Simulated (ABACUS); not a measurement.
# NiSi2: geometry relaxation (part 1 of 3)

System: NiSi2 (Fm-3m, 3 atoms in the cell).
Method: Kohn-Sham DFT of a periodic cell, PBE, PseudoDojo NC SR 0.4.1 PBE standard, spin-polarised (ABACUS 3.10.1).

The structure derives from an entry of the Crystallography Open Database.

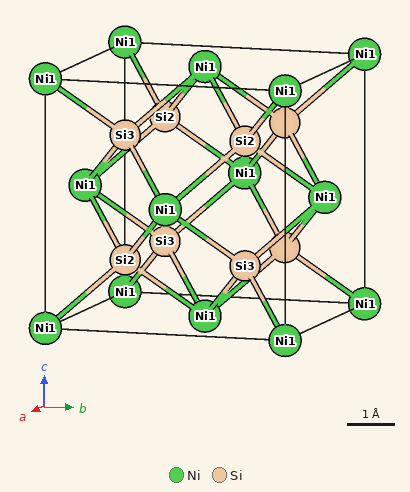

Figure 1. The starting structure (ball-and-stick view of the cell 4 times as large as that of the calculation, set on its symmetry axes, seen slightly off an axis; atoms are numbered from 1 in the order of the input). An atom can appear more than once, as a periodic image. Near neighbours in the periodic cell (some may lie outside the picture): Ni has 8 Si at 2.34 Å; Si has 4 Ni at 2.34 Å.

**Input**
```
INPUT_PARAMETERS
suffix              Si2Ni
calculation         cell-relax
basis_type          lcao
pseudo_dir          ./
orbital_dir         ./
symmetry            1
dft_functional      pbe
ecutwfc             100
pseudo_rcut         7
nspin               2
nbands              18
ks_solver           genelpa
smearing_method     fd
smearing_sigma      0.00367493
scf_thr             1e-07
scf_nmax            100
mixing_type         broyden
mixing_beta         0.4
cal_force           1
cal_stress          1
out_mul             1
relax_nmax          60
force_thr_ev        0.02
relax_method        cg
out_stru            1
stress_thr          1
```

**File STRU**
```
ATOMIC_SPECIES
Ni 58.6934 Ni.upf
Si 28.0850 Si.upf

NUMERICAL_ORBITAL
Ni_confined-atom_7au_4s3p3d1f.orb
Si_confined-atom_7au_3s3p2d1f.orb

LATTICE_CONSTANT
1.8897261246

LATTICE_VECTORS
0.0000000000 2.7030000000 2.7030000000
2.7030000000 0.0000000000 2.7030000000
2.7030000000 2.7030000000 0.0000000000

ATOMIC_POSITIONS
Direct

Ni
0.0
1
0.0000000000 0.0000000000 0.0000000000 1 1 1 mag 1

Si
0.0
2
0.7500000000 0.7500000000 0.7500000000 1 1 1 mag 0
0.2500000000 0.2500000000 0.2500000000 1 1 1 mag 0
```

**File KPT**
```
K_POINTS
0
Gamma
8 8 8 0 0 0
```

Launch command:
```bash
OMP_NUM_THREADS=1 mpirun -np 4 abacus > log
```

**Output**
```
ABACUS v3.10.1

               Atomic-orbital Based Ab-initio Computation at UStc

 ------------------------------------------------------------------------------------

 READING GENERAL INFORMATION
                           global_out_dir = OUT.Si2Ni/
                           global_in_card = INPUT
                               pseudo_dir = ./
                              orbital_dir = ./
                                    DSIZE = 4
                                    GSIZE = 1

 READING UNITCELL INFORMATION
                                    ntype = 2
                  lattice constant (Bohr) = 1.88973
              lattice constant (Angstrom) = 1

 READING ATOM TYPE 1
                               atom label = Ni
                      L=0, number of zeta = 4
                      L=1, number of zeta = 3
                      L=2, number of zeta = 3
                      L=3, number of zeta = 1
             number of atom for this type = 1
               magnetization of element 1 = 1

 READING ATOM TYPE 2
                               atom label = Si
                      L=0, number of zeta = 3
                      L=1, number of zeta = 3
                      L=2, number of zeta = 2
                      L=3, number of zeta = 1
             number of atom for this type = 2
               magnetization of element 2 = 0

                        TOTAL ATOM NUMBER = 3
DIRECT COORDINATES
    atom                   x                   y                   z     mag                  vx                  vy                  vz
taud_Ni1            0.0000000000        0.0000000000        0.0000000000  1.0000        0.0000000000        0.0000000000        0.0000000000
taud_Si1            0.7500000000        0.7500000000        0.7500000000  0.0000        0.0000000000        0.0000000000        0.0000000000
taud_Si2            0.2500000000        0.2500000000        0.2500000000  0.0000        0.0000000000        0.0000000000        0.0000000000

                          Volume (Bohr^3) = 266.541
                             Volume (A^3) = 39.4973

 Lattice vectors: (Cartesian coordinate: in unit of a_0)
                   +0              +2.703              +2.703
               +2.703                  +0              +2.703
               +2.703              +2.703                  +0
 Reciprocal vectors: (Cartesian coordinate: in unit of 2 pi/a_0)
             -0.18498            +0.18498            +0.18498
             +0.18498            -0.18498            +0.18498
             +0.18498            +0.18498            -0.18498
 The esolver type has been set to : ksdft_lcao

                PAO radial cut off (Bohr) = 7

 Read in pseudopotential file is Ni.upf
                     pseudopotential type = NC
          exchange-correlation functional = PBE
                 nonlocal core correction = 1
                        valence electrons = 18
                                     lmax = 2
                           number of zeta = 4
                     number of projectors = 6
                           L of projector = 0
                           L of projector = 0
                           L of projector = 1
                           L of projector = 1
                           L of projector = 2
                           L of projector = 2
                PAO radial cut off (Bohr) = 7

 Read in pseudopotential file is Si.upf
                     pseudopotential type = NC
          exchange-correlation functional = PBE
                 nonlocal core correction = 1
                        valence electrons = 4
                                     lmax = 2
                           number of zeta = 2
                     number of projectors = 6
                           L of projector = 0
                           L of projector = 0
                           L of projector = 1
                           L of projector = 1
                           L of projector = 2
                           L of projector = 2
     initial pseudo atomic orbital number = 18
 The readin total magnetization is 1

 SETUP THE ELECTRONS NUMBER
            electron number of element Ni = 18
      total electron number of element Ni = 18
            electron number of element Si = 4
      total electron number of element Si = 8
            AUTOSET number of electrons:  = 26
                           occupied bands = 13
                                   NLOCAL = 93
                                   NBANDS = 18
                                   NBANDS = 18
                                   NLOCAL = 93

%%%%%%%%%%%%%%%%%%%%%%%%%%%%%%%%%%%%%%%%%%%%%%%%%%%%%%%%%%%%%%%%%%%%%%%%%%%%%%%%%%%%%%%%%%%%%%%%%%%%%%%%%%
 Warning: the number of valence electrons in pseudopotential > 10 for Ni: [Ar] 3d8 4s2
 Pseudopotentials with additional electrons can yield (more) accurate outcomes, but may be less efficient.
 If you're confident that your chosen pseudopotential is appropriate, you can safely ignore this warning.
%%%%%%%%%%%%%%%%%%%%%%%%%%%%%%%%%%%%%%%%%%%%%%%%%%%%%%%%%%%%%%%%%%%%%%%%%%%%%%%%%%%%%%%%%%%%%%%%%%%%%%%%%%

 SETUP THE PLANE WAVE BASIS
 energy cutoff for charge/potential (unit:Ry) = 400
            fft grid for charge/potential = [ 45, 45, 45 ]
                        fft grid division = [ 3, 3, 3 ]
        big fft grid for charge/potential = [ 15, 15, 15 ]
                                     nbxx = 900
                                     nrxx = 24300

 SETUP PLANE WAVES FOR CHARGE/POTENTIAL
                    number of plane waves = 35845
                         number of sticks = 1417

 PARALLEL PW FOR CHARGE/POTENTIAL
     PROC   COLUMNS(POT)             PW
        1            354           8960
        2            354           8960
        3            354           8960
        4            355           8965
 --------------- sum -------------------
        4           1417          35845
                            number of |g| = 353
                                  max |g| = 36.1337
                                  min |g| = 0.102652

----------- Double Check Mixing Parameters Begin ------------
mixing_type: broyden
mixing_beta: 0.4
mixing_gg0: 1
mixing_gg0_min: 0.1
mixing_beta_mag: 1.6
mixing_gg0_mag: 0
mixing_ndim: 8
----------- Double Check Mixing Parameters End ------------

 LATTICE VECTORS: (CARTESIAN COORDINATE: IN UNIT OF A0)
                   +0              +2.703              +2.703
               +2.703                  +0              +2.703
               +2.703              +2.703                  +0
                       right hand lattice = 1
                                   NORM_A = 3.82262
                                   NORM_B = 3.82262
                                   NORM_C = 3.82262
                           ALPHA (DEGREE) = 60
                           BETA  (DEGREE) = 60
                           GAMMA (DEGREE) = 60

 The lattice vectors have been changed (STRU_SIMPLE.cif)

(for optimal symmetric configuration:)
                             BRAVAIS TYPE = 3
                     BRAVAIS LATTICE NAME = 03. Cubic F (face-centered)
                                    ibrav = 3
                                    IBRAV = 3
                                  BRAVAIS = FACE CENTERED CUBIC
                       LATTICE CONSTANT A = 5.406
Original cell was already a primitive cell.
                        ROTATION MATRICES = 48
              PURE POINT GROUP OPERATIONS = 48
                   SPACE GROUP OPERATIONS = 48
                              POINT GROUP = O_h
               POINT GROUP IN SPACE GROUP = O_h

 SETUP K-POINTS
                                    nspin = 2
                   Input type of k points = Monkhorst-Pack(Gamma)
                                   nkstot = 512
                       right hand lattice = 1
(for reciprocal lattice: )
                             BRAVAIS TYPE = 2
                     BRAVAIS LATTICE NAME = 02. Cubic I (body-centered)
                                    ibrav = 2
                       right hand lattice = 1
(for k-lattice: )
                             BRAVAIS TYPE = 2
                     BRAVAIS LATTICE NAME = 02. Cubic I (body-centered)
                                    ibrav = 2
                       right hand lattice = 1
                        ROTATION MATRICES = 48
                               nkstot_ibz = 29
K-POINTS REDUCTION ACCORDING TO SYMMETRY
     IBZ    DIRECT_X    DIRECT_Y    DIRECT_Z  WEIGHT  ibz2bz
       1  0.00000000  0.00000000  0.00000000  0.0020       0
       2  0.12500000  0.12500000  0.12500000  0.0156       1
       3  0.25000000  0.25000000  0.25000000  0.0156       2
       4  0.37500000  0.37500000  0.37500000  0.0156       3
       5  0.50000000  0.50000000  0.50000000  0.0078       4
       6  0.12500000  0.12500000  0.00000000  0.0117       9
       7  0.25000000  0.25000000  0.12500000  0.0469      10
       8  0.37500000  0.37500000  0.25000000  0.0469      11
       9  0.50000000  0.50000000  0.37500000  0.0469      12
      10  0.50000000  0.37500000  0.37500000  0.0469      13
      11  0.37500000  0.25000000  0.25000000  0.0469      14
      12  0.12500000  0.12500000  0.25000000  0.0234      15
      13  0.25000000  0.25000000  0.00000000  0.0117      18
      14  0.37500000  0.37500000  0.12500000  0.0469      19
      15  0.50000000  0.50000000  0.25000000  0.0469      20
      16 -0.37500000  0.37500000  0.37500000  0.0469      21
      17  0.50000000  0.25000000  0.25000000  0.0234      22
      18  0.37500000  0.37500000  0.00000000  0.0117      27
      19  0.50000000  0.50000000  0.12500000  0.0469      28
      20 -0.25000000  0.37500000  0.37500000  0.0234      29
      21  0.50000000  0.50000000  0.00000000  0.0059      36
      22  0.37500000  0.25000000  0.12500000  0.0469      83
      23  0.50000000  0.37500000  0.25000000  0.0938      84
      24  0.50000000  0.37500000 -0.37500000  0.0469      85
      25  0.50000000  0.37500000  0.12500000  0.0469      92
      26  0.50000000  0.37500000 -0.25000000  0.0938      93
      27 -0.37500000  0.37500000  0.25000000  0.0469      94
      28 -0.12500000  0.50000000  0.37500000  0.0234     101
      29  0.50000000  0.25000000 -0.25000000  0.0117     166

                               nkstot now = 29
[... K-POINTS DIRECT COORDINATES: 29 rows ...]

           k-point number in this process = 29
       minimum distributed K point number = 29
[... stars of the k points ...]
                             nks(nspin=2) = 58
                          nkstot(nspin=2) = 58

[... K-POINTS CARTESIAN COORDINATES: 58 rows ...]

[... K-POINTS DIRECT COORDINATES: 58 rows ...]

 SETUP PLANE WAVES FOR WAVE FUNCTIONS
     energy cutoff for wavefunc (unit:Ry) = 100
              fft grid for wave functions = [ 45, 45, 45 ]
                    number of plane waves = 5769
                         number of sticks = 421

 PARALLEL PW FOR WAVE FUNCTIONS
     PROC   COLUMNS(POT)             PW
        1            105           1442
        2            106           1445
        3            105           1441
        4            105           1441
 --------------- sum -------------------
        4            421           5769

 SET NONLOCAL PSEUDOPOTENTIAL PROJECTORS
 SET NONLOCAL PSEUDOPOTENTIAL PROJECTORS
 max number of nonlocal projetors among all species is 6

 -------------------------------------------
 STEP OF RELAXATION : 1
 -------------------------------------------

 SETUP SEARCHING RADIUS FOR PROGRAM TO SEARCH ADJACENT ATOMS
                  longest orb rcut (Bohr) = 7
   longest nonlocal projector rcut (Bohr) = 1.94
                     search radius (Bohr) = 17.9
              searching radius is (Bohr)) = 17.9
         searching radius unit is (Bohr)) = 1.89
                         PeriodicBoundary = 1
                        Radius(unit:lat0) = 9.46
                                   glayer = [ 5, 5, 5 ]
                             glayer_minus = [ 4, 4, 4 ]

Find the coordinate range of the input atom(unit:lat0).
                                  min_tau = [ -21.6, -21.6, -21.6 ]
                                  max_tau = [ 25.7, 25.7, 25.7 ]
                                BoxNumber = [ 9, 9, 9 ]

 SETUP EXTENDED REAL SPACE GRID FOR GRID INTEGRATION
                          real space grid = [ 45, 45, 45 ]
                 big cell numbers in grid = [ 15, 15, 15 ]
             meshcell numbers in big cell = [ 3, 3, 3 ]
                        extended fft grid = [ 18, 18, 18 ]
                dimension of extened grid = [ 52, 52, 52 ]
                            UnitCellTotal = 125
              Atom number in sub-FFT-grid = 3
    Local orbitals number in sub-FFT-grid = 93
                                ParaV.nnr = 179343

                                 init_chg = atomic

 LCAO ALGORITHM --------------- ION=   1  ELEC=   1--------------------------------
          total magnetism (Bohr mag/cell) = 0.159701
       absolute magnetism (Bohr mag/cell) = 0.206297
                        nelec for spin up = 13.0799
                      nelec for spin down = 12.9201

 Density error is 0.0826585640321
----------------------------------------------------------
     Energy           Rydberg                 eV
----------------------------------------------------------
 E_KohnSham     -352.4957053602      -4795.9501134277
 E_Harris       -341.9732134677      -4652.7842665306
 E_Fermi        0.9453422498         12.8620411572
----------------------------------------------------------

 LCAO ALGORITHM --------------- ION=   1  ELEC=   2--------------------------------
          total magnetism (Bohr mag/cell) = -0.0389017
       absolute magnetism (Bohr mag/cell) = 0.089117
                        nelec for spin up = 12.9805
                      nelec for spin down = 13.0195

 Density error is 0.078370379362
----------------------------------------------------------
     Energy           Rydberg                 eV
```
